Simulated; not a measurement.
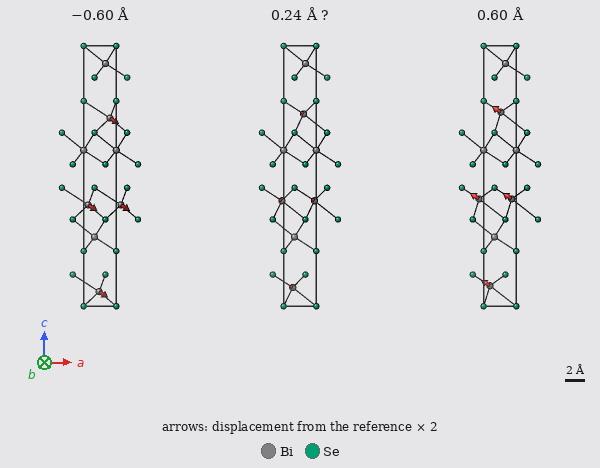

A scan of crystalline Bi2Se3 (R-3m): a Bi atom (one in each cell of 5 atoms) is moved towards the nearest copy of atom 5 (Se) at 2.851 Å, all else fixed. The picture is a ball-and-stick view of the conventional cell (3 times the calculation's cell), seen along the b axis. Red arrows: displacements from the reference. Lengths and directions refer to the drawn axes.

Theory: DFT PBE, scalar-relativistic, plane waves, PAW. Settings: plane-wave cutoff 420 eV; k-point mesh 12 × 12 × 12; occupations gaussian; smearing width 0.03 eV; no spin polarisation. Energies (free energies at the smearing named) are counted from the cell as listed in its source, which wasn't relaxed.

| displacement (Å) | ΔE (meV/cell) |
| --- | --- |
| −0.60 | 911 |
| −0.48 | 520 |
| −0.36 | 267 |
| −0.24 | 109 |
| −0.12 | 23 |
| 0.00 | 0 |
| 0.24 | ? |
| 0.36 | 442 |
| 0.48 | 881 |
| 0.60 | 1590 |

**Fill in the missing row.**

A straight line between the two neighbours gives 295 meV/cell. A cubic through the four nearest rows (−0.12, 0.00, 0.36, 0.48) gives, with Lagrange weights, (−0.2000)(23) + (0.5000)(0) + (1.0000)(442) + (−0.3000)(881) = 173 meV/cell. The calculation gives 183 meV/cell, so the cubic is 10 meV/cell too low and the straight line 112 meV/cell too high, as the curve bends upwards here.

The whole profile:

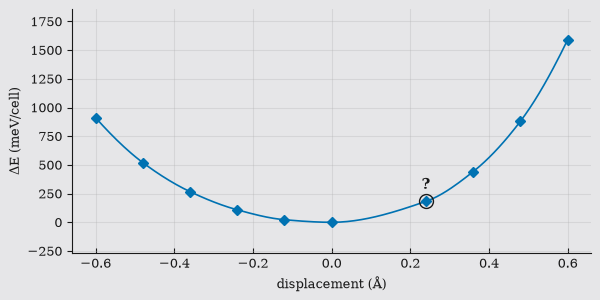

Time and hardware: 10 of the runs behind this (PBE single point; inputs of 5 atoms) took 33 to 62 s of wall time each (median 34 s), on 2 threads of AMD EPYC 9R45 (Zen 5) or Intel Xeon at 2.5 GHz (Skylake/Cascade Lake). Launch command: `dft run input.yaml --threads 2 --pin off --max-ram 5120MiB --backend cpu --events-out ev --progress --plain --runs-dir out`. The hosts were shared, and the program was a development build.
